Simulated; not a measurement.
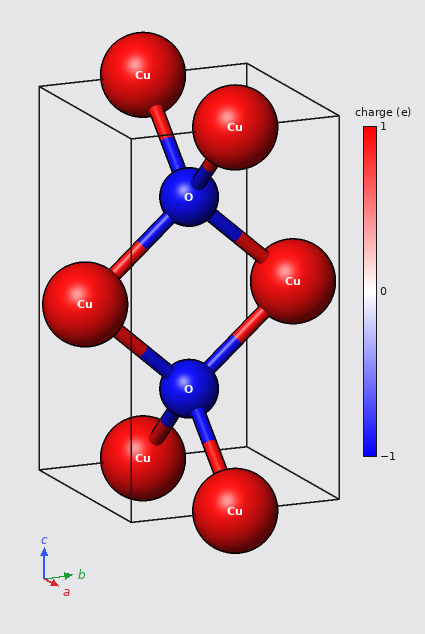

Ball-and-stick drawing of the structure, looking slightly off an axis. One simulation cell is framed, with atoms on its boundary repeated. The atoms of this CuO cell are coloured by their Bader charge.

Run with DFT PBE+U, scalar-relativistic, plane waves, PAW and these settings: an energy cutoff of 420 eV, 14×14×8 k-mesh, Gaussian smearing of 0.1 eV, U_eff = 4.00 eV on Cu d, no spin polarisation.

Give the charges by element.

Answer. Most positive: Cu; most negative: O. Charges: about Cu +0.9 e; O -0.9 e.

The cell started as a structure as deposited in the Crystallography Open Database. Earlier steps of the study may have refined or changed the cell and positions. It was run through an electronic-structure code as a DFT input.

The PBE+U single point behind this (4 atoms in its input) took 2.7 min on one thread of Arm Neoverse V2, with a peak memory of 2 GiB. The host was shared, so the time is rough. The program was a development build.
